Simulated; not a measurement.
A structure file:

```cif
data_structure
_symmetry_space_group_name_H-M 'P 1'
_symmetry_Int_Tables_number 1
_cell_length_a 5.8338
_cell_length_b 5.8338
_cell_length_c 6.7588
_cell_angle_alpha 90.000
_cell_angle_beta 90.000
_cell_angle_gamma 90.000
_cell_volume 230.02
loop_
_atom_site_label
_atom_site_type_symbol
_atom_site_fract_x
_atom_site_fract_y
_atom_site_fract_z
_atom_site_occupancy
Ge1 Ge 0.09275 0.09275 0.00000 1
Ge2 Ge 0.40725 0.59275 0.75000 1
Ge3 Ge 0.90725 0.90725 0.50000 1
Ge4 Ge 0.59275 0.40725 0.25000 1
Ge5 Ge 0.17501 0.36787 0.26732 1
Ge6 Ge 0.13213 0.67501 0.01732 1
Ge7 Ge 0.82499 0.63213 0.76732 1
Ge8 Ge 0.86787 0.32499 0.51732 1
Ge9 Ge 0.67501 0.13213 0.98268 1
Ge10 Ge 0.63213 0.82499 0.23268 1
Ge11 Ge 0.32499 0.86787 0.48268 1
Ge12 Ge 0.36787 0.17501 0.73268 1
```

Work out the structure from the coordinates.

The element is germanium. The lattice is primitive tetragonal and the space group P4_32_12 (No. 96). The cell holds twelve atoms. Each Ge atom is coordinated by four Ge at 2.45 to 2.48 Å. The bonds build a three-dimensional framework.

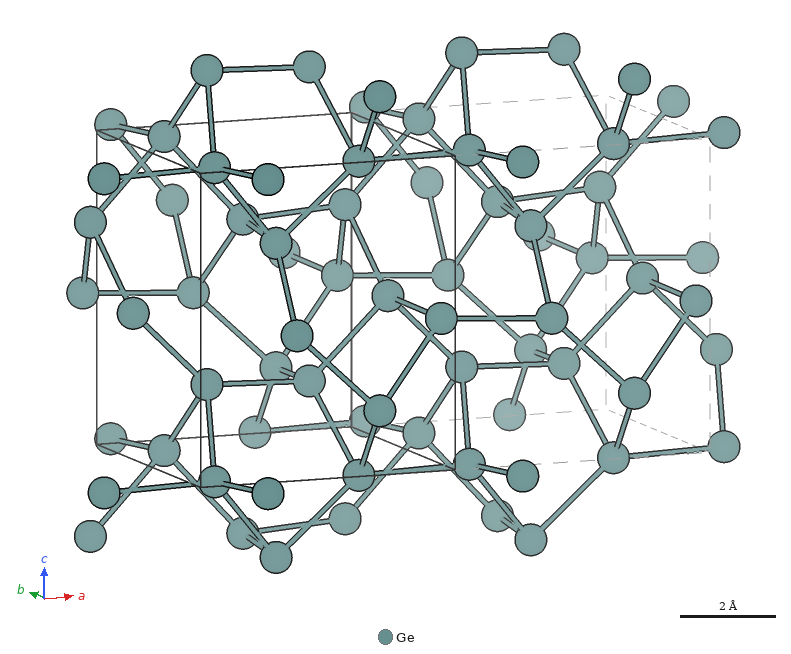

Ball-and-stick representation of a periodic structure, projected slightly off an axis. A block of 2×1×1 cells is shown, with one conventional unit cell in solid outline. Atoms outside the box are added where they are bonded to one inside. Colours: germanium teal.

The initial geometry was a structure based on an entry of the Crystallography Open Database. It was relaxed at fixed volume with DFT PBEsol, scalar-relativistic, plane waves, PAW.

At this level of theory the run's own cell isn't at rest (compressed, at 4 GPa), so its distances can differ from those at equilibrium, the more so the softer the solid.

Cost: a run of the PBEsol fixed-volume relaxation behind this (12 atoms in its input) needed 56 s on 4 threads of Intel Xeon 6975P-C (Granite Rapids), with a peak memory of 1.2 GiB. Launch command: `dft run input.yaml --threads 4 --pin off --max-ram 10240MiB --backend cpu --events-out ev --progress --plain --runs-dir out`. The host was shared with other jobs. The program was a development build.
